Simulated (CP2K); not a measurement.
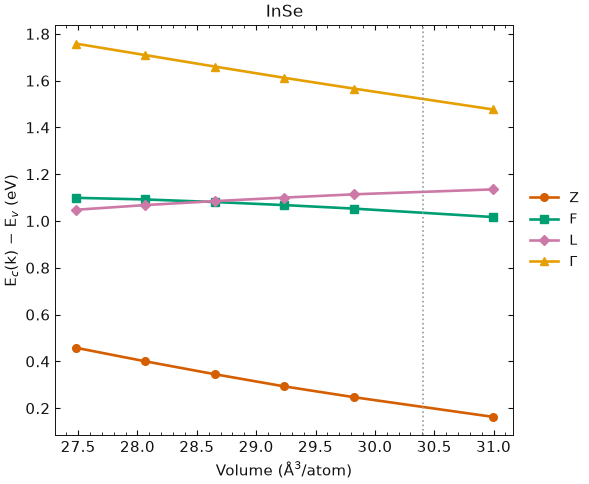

Lowest conduction level at each named k point, counted from the valence-band top at Z. In reduced coordinates of the cell that was run, Z is (0.5, 0.5, 0.5), F is (0.5, 0.5, 0) and L is (0.5, 0, 0). One run is left out (dotted line).

System: InSe, space group R3m (No. 160), 4 atoms in the primitive cell. The cell is scaled at fixed shape and fractional positions. At 29.24 Å³/atom, a = 4.000 Å, c = 25.320 Å (hexagonal axes). Level of theory: PBEsol, POTENTIAL_UZH In GTH-PBE-q13, Se GTH-PBE-q6; TZVP-MOLOPT-PBE-GTH basis, no spin polarisation, no spin-orbit coupling, 8×8×8 k mesh; code CP2K 2026.2.

| volume | Z (eV) | F (eV) | L (eV) | Γ (eV) |
| --- | --- | --- | --- | --- |
| 27.48 Å³/atom | 0.46 | 1.10 | 1.05 | 1.76 |
| 28.07 Å³/atom | 0.40 | 1.09 | 1.07 | 1.71 |
| 28.65 Å³/atom | 0.34 | 1.08 | 1.08 | 1.66 |
| 29.24 Å³/atom | 0.29 | 1.07 | 1.10 | 1.61 |
| 29.82 Å³/atom | 0.25 | 1.05 | 1.11 | 1.57 |
| 30.99 Å³/atom | 0.16 | 1.02 | 1.13 | 1.48 |

Fill in the row for 30.41 Å³/atom.

Fits through the other points against the logarithm of the volume give 0.20 eV at Z, 1.04 eV at F, 1.13 eV at L and 1.52 eV at Γ (straight lines). The run itself gives 0.20, 1.04, 1.13 and 1.52 eV, within 0.01 eV of the estimates.

Which of these conduction levels is lowest, and does that change?

The lowest is the one at Z, over the whole range, so among these points the gap stays direct.

The potentials were made for another functional. The basis of atomic orbitals isn't converged, which shifts gaps and empty levels. Spin-orbit coupling is left out, which matters for In and Se. LDA, GGA and most meta-GGA functionals understate gaps.

Timing: 7 timed runs behind this (PBEsol single point; inputs of 4 atoms) took 48 to 75 s of wall time each (median 54 s), on 4 MPI ranks of Arm Neoverse V2. Launch command of the longest: `OMP_NUM_THREADS=1 mpirun -n 4 cp2k.psmp -i inse_scf.inp -o inse_scf.out`. The hosts were shared with other jobs.
